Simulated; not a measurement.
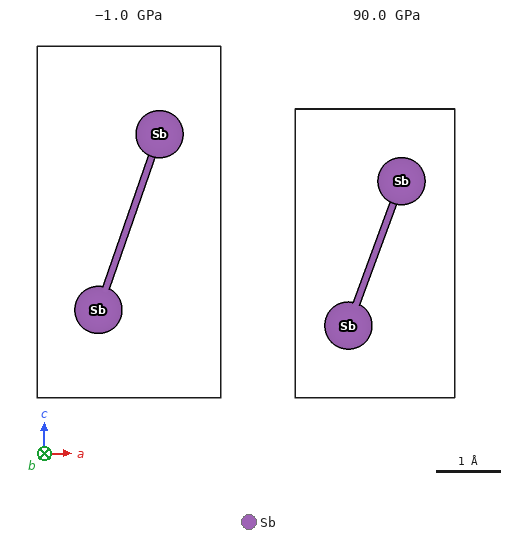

Solid Sb (set up in P6_3/mmc), relaxed (cell and atoms) at several target pressures. The picture shows the first and the last member. A ball-and-stick model of the cell of the calculation, seen along the b axis.

Computed with an electronic-structure code: DFT PBEsol, scalar-relativistic, plane waves, PAW. Settings: plane-wave cutoff 420 eV; k-point mesh 15 × 15 × 8 at −1.0 to 25.0, 18 × 18 × 8 at 50.0, 18 × 18 × 10 at 90.0 GPa; occupations gaussian; smearing width 0.1 eV; no spin polarisation; cell and atoms relaxed; force threshold 0.008 eV/Å.

```
pressure (GPa)  volume (Å³/atom)  a (Å)  c (Å)
          −1.0            26.551  3.331  5.527
           0.0            26.154  3.315  5.496
           1.0            25.785  3.301  5.465
           4.0            24.831  3.266  5.377
          12.0                 ?      ?      ?
          25.0            20.950  3.084  5.086
          50.0            18.620  2.976  4.855
          90.0            16.463  2.893  4.541
```

Estimate the missing row from the others, and compare with the calculation.

Murnaghan's form V = V₀(1 + B′P/B₀)^(−1/B′), with V₀ = 26.154 Å³ from the row at zero pressure, fits the other rows with B₀ = 71.6 GPa and B′ = 3.80 (largest miss 0.031 Å³). At 12.0 GPa it gives 26.154 × (1 + 3.80 × 12.0/71.6)^(−1/3.80) = 22.973 Å³ per atom. The calculation gives 22.936 Å³/atom (a = 3.180 Å, c = 5.237 Å). The estimate is 0.037 Å³/atom too high. From the first member to the last: Sb–Sb 3.367 → 2.819 Å, Sb–Sb 3.331 → 2.893 Å.

The whole series:

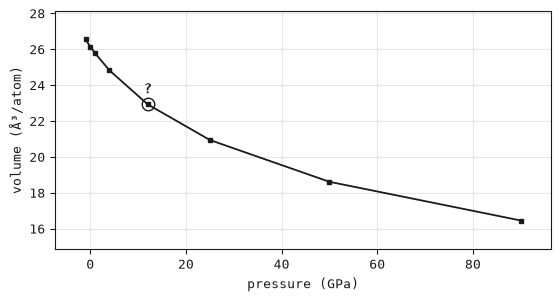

Time and hardware: 8 of the runs behind this (inputs of 2 atoms) needed 21 s to 2.8 min of wall time each (median 44 s), on one thread of Arm Neoverse V2 (where recorded). Of these: PBEsol cell relaxation, 21 s. Launch command of the longest: `dft run input.yaml --threads 1 --pin off --max-ram 1331MiB --backend cpu --events-out ev --progress --plain --runs-dir out`. Some hosts were shared, so the times are rough. The program was a development build.
